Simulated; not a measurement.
# Band-structure calculation of Ta₂O₅ (part 1 of 2)

System: Ta₂O₅ (Cmmm, 7 atoms in the cell).
Method: DFT, PBE, plane waves, PAW, no spin polarisation.

The structure derives from a Materials Project entry. The geometry comes from this level: r2SCAN (a point of a series of strains). Figures and captions count atoms from 1; the log counts them from 0 in places.

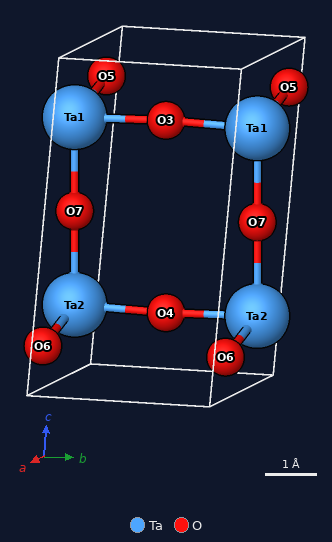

**Figure 1.** The structure (ball-and-stick view of the cell of the calculation, seen slightly off an axis; atoms are numbered from 1 in the order of the input).

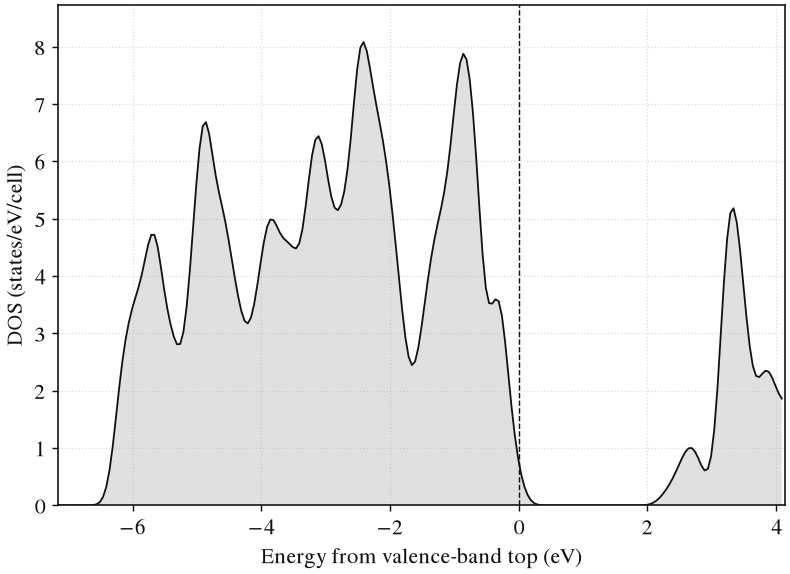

**Figure 2.** Density of states (the curve is built from the levels of the k mesh with Gaussians 0.3 eV wide, which also blur the band edges), with energies from the valence-band top. There is a gap of 2.27 eV on the k-point mesh. Small ripples come from the finite k-point mesh.

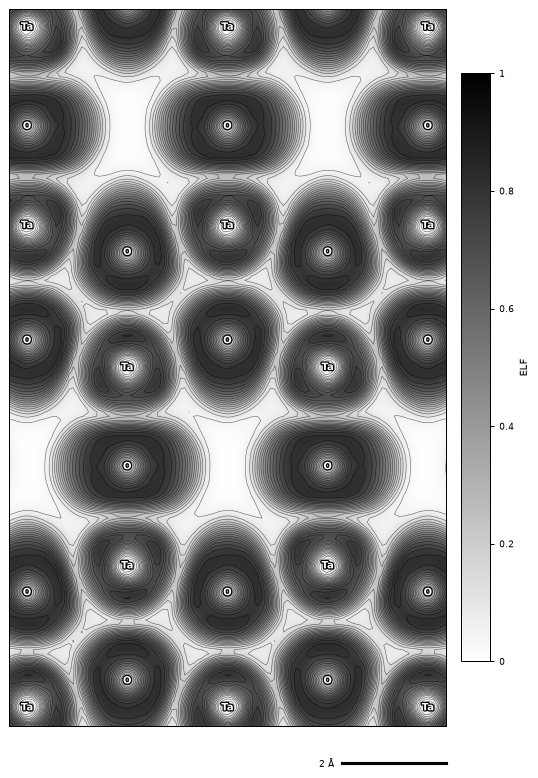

**Figure 3.** Electron localisation function on the (001) plane of the conventional cell. The section cuts through Ta and O sites. Ta–O (1.90 Å): the ELF peaks at about 0.80 in the valence shell of O, 0.5 Å from its nucleus, and drops to about 0.25 between the two atoms. Ta–O (1.99 Å): the ELF peaks at about 0.85 in the valence shell of O, 0.6 Å from its nucleus, and drops to about 0.20 between the two atoms. The strong features right at Ta lie inside the PAW spheres (semicore, d or f shells) and say nothing about bonding. The plotted fields are those of the smooth pseudo-waves, so they aren't physical inside the PAW spheres.

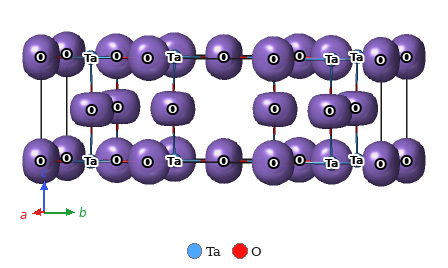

**Figure 4.** Isosurface of the electron localisation function at 0.75 (purple), seen at an oblique angle. Only the valence region is drawn (cores and ρ < 0.01 e/Å³ removed). Sticks mark near contacts. The outline is the cell set on symmetry axes. Along the contacts the grid gives the following. Ta–O (1.90 Å): the ELF peaks at about 0.80 in the valence shell of O, 0.5 Å from its nucleus, and drops to about 0.25 between the two atoms. Ta–O (1.99 Å): the ELF peaks at about 0.85 in the valence shell of O, 0.6 Å from its nucleus, and drops to about 0.20 between the two atoms.

The input and output of the run follow.

**Input file**
```yaml
crystal:
  lattice:
    - [3.8378397869, 0.0, -0.0298977721]
    - [0.0, 3.8578531213, 0.0]
    - [-1.8681013852, 0.0, 6.5316576127]
  atoms:
    - { symbol: Ta, position: [0.6457168468, 0.0, 0.7914342725] }
    - { symbol: Ta, position: [0.3542831532, 0.0, 0.2085657275] }
    - { symbol: O, position: [0.6494921611, 0.5, 0.7989546513] }
    - { symbol: O, position: [0.3505078389, 0.5, 0.2010453487] }
    - { symbol: O, position: [0.185107009, 0.0, 0.8702077362] }
    - { symbol: O, position: [0.814892991, 0.0, 0.1297922638] }
    - { symbol: O, position: [0.5, 0.0, 0.5] }
kpoints:
  mp_grid: { grid: [8, 6, 8] }
  band_path:
    path:
      - [0.0, 0.0, 0.0]
      - [0.0, 0.0, 0.5]
      - [0.4566462149, 0.0, 0.2716830376]
      - [0.5433537851, 0.0, -0.2716695807]
      - [0.0, -0.5, 0.0]
      - [0.5433537851, -0.5, -0.2716695807]
      - [0.4566462149, -0.5, 0.2716830376]
      - [0.0, -0.5, 0.5]
      - [0.5, 0.0, 6.7285e-06]
      - [-0.5, -0.5, 0.494792]
    npoints: 1
hamiltonian:
  xc: pbe
scf:
  occupations: { method: fermi_dirac, width: 0.02 }
  n_extra_bands: 5
output:
  forces: true
  stress: true
  eigenvalues: true
  write_density: true
  write_potential: true
  elf: true
  volumetric_format: npy
```

Command:
```bash
dft run input.yaml --threads 2 --pin off --max-ram 29491MiB --backend cpu --events-out ev --progress --plain --runs-dir out
```

**Log**
```
scf.n_extra_bands = 5 over 28 filled bands (N_el = 56.0): the run solves 33 bands
Engine: dft, x86_64-unknown-linux-gnu
Pseudopotentials: kind: paw
Pseudopotential: Ta, paw, valence charge 13, recommended cutoff 420 eV (normal), Ta.paw
Pseudopotential: O, paw, valence charge 6, recommended cutoff 420 eV (normal), O.paw
Functional definition: PBE
  parameter kappa = 0.804
  parameter beta = 0.06672455060314922
  exchange = pbe_x(kappa = kappa, mu = beta*pi^2/3)
  correlation = pbe_c(beta = beta)
Crystal: 7 atoms, lattice volume = 96.491 Å³
Basis set: ecut = 420 eV, 1903 PW (Γ), exchange–correlation on 54×54×96 points (8 copies of the dense FFT grid, shifted against one another)
Bands: 33, of which v1, the nominal top of the filled ones, is band 28 counted from 1 (27 counted from 0)
Symmetry: 4 space group operations
Space group: P2/m (ITA 10), of the structure as read, at distance tolerance 4.6e-5 Å
k-points: 136 of 384
Non-local potential: Ta, projectors of the file, l = 0: 3, l = 1: 2, l = 2: 2, l = 3: 1
Non-local potential: O, projectors of the file, l = 0: 2, l = 1: 2, l = 2: 1
PAW form: soft (Blöchl's): semilocal exchange-correlation on the pseudo side does not see the compensation charge
PAW one-centre angular grid: Ta, 590 points (default); XC on 64 Gauss nodes
PAW one-centre angular grid: O, 110 points (default); XC on 64 Gauss nodes
Initial density: superposition of atomic densities (neutral atoms: chi_scale 0, normalization atom), corrected by the library's trained network
Initial wavefunctions: pseudopotential atomic-orbital guess
Functional: x = pbe(κ = 0.804, μ = 0.2195149727645171), c = pbe(β = 0.06672455060314922)
SCF iter   1: F=—  HF=-22709.167616 eV  |F-HF|=—  |Δ(HF+E_count)|=         —  Δρ=3.62e-3  dr2=8.26e-3  ethr=1.77e-3  ⟨swp⟩=5.9  Hψ=18895  notcnv=0
preconditioner: auto → Resta (q_TF=auto, 2.492 Å⁻¹)  ε∞=5.8  [insulator: Δε(μ)=2.258 eV  Ē_g=10.960 eV  σ=0.020 eV  W_gap=1.00  n_scr=26 (ndim 8)  ℏωp=23.9 eV  f_vac=0.158  D(μ)=0.00/eV (n_scr^D=0)  ε∞_Penn≈5.8]
SCF iter   2: F=—  HF=-22709.167333 eV  |F-HF|=—  |Δ(HF+E_count)|=   2.84e-4  Δρ=1.52e-3  dr2=1.25e-3  ethr=1.48e-5  ⟨swp⟩=2.0  Hψ=8320  notcnv=0  defer=136
SCF iter   3: F=—  HF=-22709.167672 eV  |F-HF|=—  |Δ(HF+E_count)|=   3.39e-4  Δρ=7.89e-4  dr2=3.45e-4  ethr=2.23e-6  ⟨swp⟩=2.0  Hψ=6281  notcnv=0  defer=136
SCF iter   4: F=—  HF=-22709.167879 eV  |F-HF|=—  |Δ(HF+E_count)|=   2.07e-4  Δρ=1.16e-4  dr2=9.88e-6  ethr=6.16e-7  ⟨swp⟩=2.9  Hψ=8399  notcnv=0  defer=136
SCF iter   5: F=—  HF=-22709.167005 eV  |F-HF|=—  |Δ(HF+E_count)|=   8.74e-4  Δρ=8.83e-5  dr2=6.32e-6  ethr=1.76e-8  ⟨swp⟩=2.0  Hψ=7888  notcnv=0  defer=136
SCF iter   6: F=—  HF=-22709.167004 eV  |F-HF|=—  |Δ(HF+E_count)|=   6.70e-7  Δρ=2.00e-5  dr2=3.26e-7  ethr=1.13e-8  ⟨swp⟩=2.0  Hψ=6833  notcnv=0  defer=136
SCF iter   7: F=-22709.167004 eV  HF=-22709.167004 eV  |F-HF|=1.16e-8  |Δ(HF+E_count)|=   2.86e-7  Δρ=8.37e-6  dr2=6.24e-8  ethr=1.79e-10  ⟨swp⟩=13.4  Hψ=32915  notcnv=0
SCF 1 converged in 7 iterations: F = -22709.167004 eV  dr2 = 6.24e-8
  greatest PAW one-centre occupation: 0.999 electrons in one spin orbital (limit 2), on the Ta atom at site 1 (counted from 0), in its partial waves of l = 0
NSCF: frozen V_eff on 10 k-points
SCF converged after 7 iterations
Free energy (F): -22709.167004 eV
Harris-Foulkes:  -22709.167004 eV  (|F-HF|=1.16e-8)
Internal energy: -22709.167004 eV  (E = F + TS)
E sigma→0 (E₀):  -22709.167004 eV
Fermi energy:    8.277103 eV
--- Per-component energies (eV) ---
  E_band       = -543.817048
  E_kinetic    = 1602.816326
  E_local      = -4419.751387  (includes V_loc(G=0)·N_el)
  E_nonlocal   = 268.999014
  E_hartree    = 1642.679813
  E_xc         = -803.199177
  E_vxc        = -875.063911  (∫ρ·V_xc dr)
  E_paw        = -17585.147259  (= ΣΔE_a)
  E_vpaw       = -406.190693  (= ΣTr[D̂ρ^β])
  E_aug_tail   = 0.012418  (compensation charges beyond the density's cutoff)
  E_ewald      = -3415.576751
  E_smearing   = -0.000000  (= −TS)
  E_closure    = 0.000000  (closes the sum)
  Σ components = -22709.167004   (vs F -22709.167004, Δ=0.00e0)
--- Forces (eV/Å), atoms counted from 1 ---
  atom   1  Ta     0.00030434     0.00000000     0.03514576
  atom   2  Ta    -0.00030434     0.00000000    -0.03514576
  atom   3  O     -0.00022214     0.00000000    -0.02382963
  atom   4  O      0.00022214     0.00000000     0.02382963
  atom   5  O     -0.00048697     0.00000000    -0.06255238
  atom   6  O      0.00048697     0.00000000     0.06255238
  atom   7  O      0.00000000     0.00000000     0.00000000
  max |Σ_I F_I| component: 5.42e-20 eV/Å
--- Stress (GPa, compression-positive) ---
        4.659603       0.000000       0.003626
        0.000000       5.813009       0.000000
        0.003626       0.000000       5.087551
  P = ⅓ Tr σ = 5.1867 GPa (51.867 kbar)
--- Band table (eV; the first three rows and the last of 136) ---
  k-point 0: bands = ["-60.5932", "-60.5848", "-27.3954", "-27.2065", "-27.1465", "-27.1457", "-27.0257", "-27.0048", "-11.3352", "-10.5435", "-9.9046", "-9.8377", "-9.8302", "2.0986", "2.1211", "2.2167", "3.8875", "3.9641", "4.5803", "4.7289", "5.0410", "5.4005", "5.6581", "6.0955", "6.2410", "6.3331", "6.5465", "6.5579", "9.4416", "9.8426", "10.0151", "11.5208", "11.5818"]
  k-point 1: bands = ["-60.5931", "-60.5848", "-27.3873", "-27.2070", "-27.1543", "-27.1460", "-27.0252", "-27.0052", "-11.3122", "-10.5448", "-9.9320", "-9.8839", "-9.7796", "1.7095", "2.1854", "2.5685", "3.9050", "4.0331", "4.5615", "4.6749", "5.0162", "5.4116", "5.6898", "6.1120", "6.2412", "6.3048", "6.5318", "6.5365", "9.4357", "9.8494", "10.0071", "11.5007", "11.6154"]
  k-point 2: bands = ["-60.5930", "-60.5850", "-27.3648", "-27.2082", "-27.1781", "-27.1448", "-27.0241", "-27.0064", "-11.2527", "-10.5484", "-10.0210", "-9.8875", "-9.7460", "1.4048", "2.1155", "3.0289", "3.9519", "4.2080", "4.5120", "4.5365", "4.9411", "5.4377", "5.7699", "6.1582", "6.2291", "6.2418", "6.4830", "6.4883", "9.4221", "9.8652", "9.9895", "11.4501", "11.6944"]
  k-point 135: bands = ["-60.5876", "-60.5872", "-27.3764", "-27.3462", "-27.2123", "-27.1642", "-27.1353", "-27.1315", "-10.2566", "-9.8634", "-9.5836", "-8.3707", "-8.3572", "1.2537", "1.4301", "1.5269", "1.5285", "2.0738", "2.1580", "2.2679", "3.2856", "3.4613", "3.7023", "4.6579", "5.1746", "6.4950", "7.0355", "7.1382", "10.4301", "12.2191", "12.7877", "13.4021", "13.6331"]
```

Time and hardware: the PBE single point behind this (7 atoms in its input) took 9.6 s of wall time on 2 threads of AMD EPYC 7R13 (Zen 3), with a peak memory of 0.71 GiB. The host was shared, and the program was a development build.
